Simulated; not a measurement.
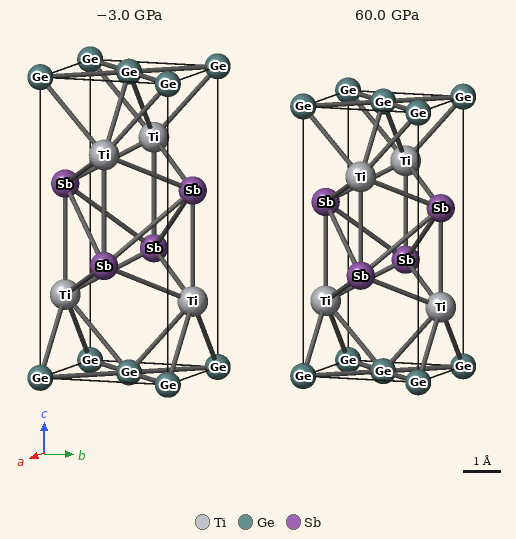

A crystal of TiGeSb (set up in P4/nmm), relaxed (cell and atoms) at several target pressures. The picture shows the first and the last member. Style: ball-and-stick. Shown: the cell of the calculation, slightly off an axis.

Computed with an electronic-structure code: DFT PBEsol, scalar-relativistic, plane waves, PAW. Set-up: plane-wave cutoff 420 eV; k-point mesh 10 × 10 × 6; occupations gaussian; smearing width 0.1 eV; no spin polarisation; cell and atoms relaxed; force threshold 0.008 eV/Å.

```json
{"pressure (GPa)": "−3.0", "volume (Å³/atom)": "18.867", "a (Å)": "3.710", "c (Å)": "8.226"}
{"pressure (GPa)": "0.0", "volume (Å³/atom)": "18.329", "a (Å)": "3.674", "c (Å)": "8.146"}
{"pressure (GPa)": "3.0", "volume (Å³/atom)": "17.868", "a (Å)": "3.644", "c (Å)": "8.073"}
{"pressure (GPa)": "8.0", "volume (Å³/atom)": "17.215", "a (Å)": "3.600", "c (Å)": "7.971"}
{"pressure (GPa)": "15.0", "volume (Å³/atom)": "16.479", "a (Å)": "3.549", "c (Å)": "7.852"}
{"pressure (GPa)": "30.0", "volume (Å³/atom)": "?", "a (Å)": "?", "c (Å)": "?"}
{"pressure (GPa)": "60.0", "volume (Å³/atom)": "13.768", "a (Å)": "3.347", "c (Å)": "7.376"}
```

Q: Estimate the missing row from the others, and compare with the calculation.

A: Murnaghan's form V = V₀(1 + B′P/B₀)^(−1/B′), with V₀ = 18.329 Å³ from the row at zero pressure, fits the other rows with B₀ = 112 GPa and B′ = 3.99 (largest miss 0.015 Å³). At 30.0 GPa it gives 18.329 × (1 + 3.99 × 30.0/112)^(−1/3.99) = 15.276 Å³ per atom. The calculation gives 15.302 Å³/atom (a = 3.463 Å, c = 7.656 Å). The estimate is 0.026 Å³/atom too low. From the first member to the last: Sb–Ti 3.036 → 2.707 Å, Sb–Sb 3.249 → 2.921 Å, Sb–Ti 2.852 → 2.567 Å.

The whole series:

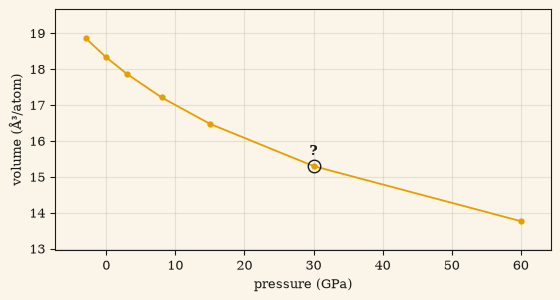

Each member starts from this one structure; whether another phase lies lower wasn't checked.

Cost: 7 of the runs behind this (inputs of 6 atoms) needed 1.9 to 3.3 min of wall time each (median 2.7 min), on one thread of Arm Neoverse V1 or Arm Neoverse V2. Of these: PBEsol cell relaxation, 3.3 min. Launch command: `dft run input.yaml --threads 1 --pin off --max-ram 2560MiB --backend cpu --events-out ev --progress --plain --runs-dir out`. The hosts were shared with other jobs. The program was a development build.
